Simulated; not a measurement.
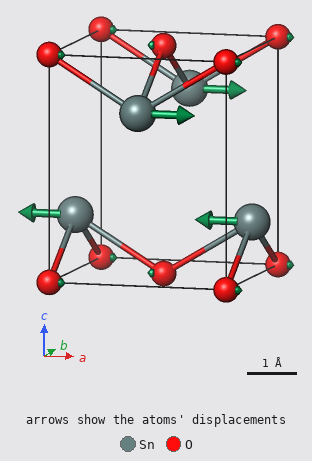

Lattice vibrations of solid SnO, at the zone centre. The optical levels lie at 113 (×2), 206, 264 (×2), 345, 363, 457 (×2) cm⁻¹. One mode is drawn. The green arrows give the relative displacements of the atoms. Style: ball-and-stick. Shown: the cell of the calculation, slightly off an axis.

All numbers below come from DFT PBEsol, scalar-relativistic, plane waves, PAW. Set-up: plane-wave cutoff 420 eV; k-point mesh 12 × 12 × 10; occupations gaussian; smearing width 0.15 eV; no spin polarisation.

Q: Which of these frequencies is the drawn mode's?

A: The level at 113 cm⁻¹. This is the E_g mode (doubly degenerate; one member of the set is drawn), the lowest optical level, Raman-active by symmetry. All motion is along a; atoms of one kind move against one another, with no net shift of any sublattice.

Limits of the set-up: layers or molecules are held without a dispersion correction, so any spacing between them is unreliable.

The PBEsol phonon run behind this took 58 s of wall time on 2 threads of Intel Xeon 6975P-C (Granite Rapids), with a peak memory of 0.94 GiB. The host was shared, so the time is rough. The program was a development build.
